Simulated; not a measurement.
System: Sb₂Au, space group Fm-3m (No. 225).

Input file:
```
crystal:
  lattice:
    - [0.0, 3.3864024421, 3.3864024421]
    - [3.3864024421, 0.0, 3.3864024421]
    - [3.3864024421, 3.3864024421, 0.0]
  atoms:
    - { symbol: Sb, position: [0.25, 0.25, 0.25] }
    - { symbol: Sb, position: [0.75, 0.75, 0.75] }
    - { symbol: Au, position: [0.0, 0.0, 0.0] }
basis:
  ecutwfc: 420
  ecutrho_ratio: 4
kpoints:
  mp_grid: { grid: [10, 10, 10] }
hamiltonian:
  xc: pbesol
scf:
  occupations: { method: methfessel_paxton, width: 0.2 }
output: {}
phonons:
  supercell: [2, 2, 2]
  qpath:
    path:
      - [[0.0, 0.0, 0.0], [0.5, 0.0, 0.5], [0.625, 0.25, 0.625]]
      - [[0.375, 0.375, 0.75], [0.0, 0.0, 0.0], [0.5, 0.5, 0.5], [0.5, 0.25, 0.75], [0.5, 0.0, 0.5]]
    npoints: 6
  electrical_resistivity: { mesh: [20, 20, 20], temperatures: [50, 100, 200, 300, 500] }
  superconductivity: { mesh: [20, 20, 20], eliashberg_equations: false }
```

Launched with:
```bash
dft run input.yaml --threads 8 --pin off --max-ram 15360MiB --backend cpu --events-out ev --progress --plain --runs-dir out
```

Method: plane-wave density functional theory, PAW datasets, Methfessel-Paxton smearing 0.2 eV: resistivity and Hall coefficient from the Boltzmann equation with scattering by harmonic phonons alone, displaced supercell. Level: PBEsol, no spin polarisation.

- PAW set: soft_2
- wave cutoff: 420 eV
- k mesh: 10×10×10
- supercell: (2, 2, 2)
- fine mesh: 20×20×20

The resistivity zz equals the resistivity xx.

What does the calculation give for the resistivity xx against temperature? The temperature takes the values 50, 100, 200, 300, 500 K.

The resistivity xx rises from 1.6 μΩ·cm at temperature 50 K to 22.8 μΩ·cm at 500 K. The transport lambda xx is 0.519. The transport lambda zz is 0.519. The plasma energy xx is 6.78 eV. The plasma energy zz is 6.78 eV.

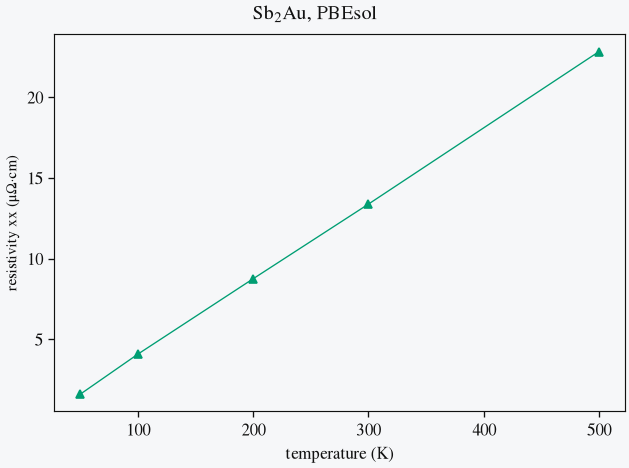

Note: no spin-orbit coupling, which matters for these elements; not converged in the fine mesh; small supercell, couplings not converged in it.

Cost: the PBEsol phonon run behind this took 3.2 min of wall time on 8 threads of Arm Neoverse V2, with a peak memory of 7 GiB. The host was shared, so the time is rough. The program was a development build.
